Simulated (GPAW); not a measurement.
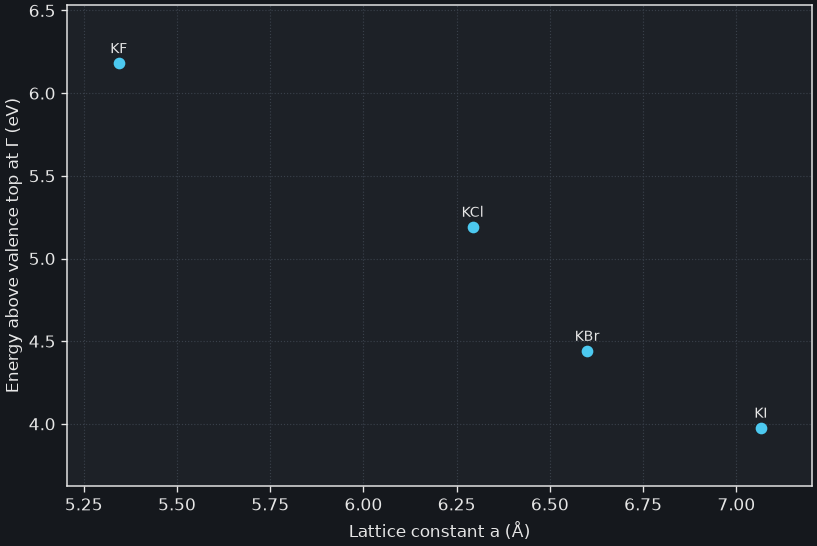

Lowest conduction level at Γ, counted from the valence-band top at Γ, for four rocksalt crystals against the lattice constant, each in its database cell. All by GPAW with PBE, without spin-orbit coupling, no moments; potentials: GPAW PAW data sets (gpaw-data 1.2.1).

Q: How does the value at Γ change from F to I?

A: KF 6.18, KCl 5.19, KBr 4.44 and KI 3.98 eV: it falls at each step to the heavier element.

| compound | a (Å) | k mesh | Γ (eV) |
| --- | --- | --- | --- |
| KF | 5.344 | 7×7×7 | 6.18 |
| KCl | 6.293 | 7×7×7 | 5.19 |
| KBr | 6.600 | 7×7×7 | 4.44 |
| KI | 7.066 | 5×5×5 | 3.98 |

LDA, GGA and most meta-GGA functionals understate gaps. Spin-orbit coupling is left out, which matters for I and Br. The cells aren't all at rest for this functional, so they lie at different pressures.

Time and hardware: 4 timed runs behind this (inputs of 2 atoms) needed 3.5 to 59 s of wall time each, on one thread of various Arm Neoverse and Intel Xeon processors. The hosts were shared with other jobs, which can slow a run.
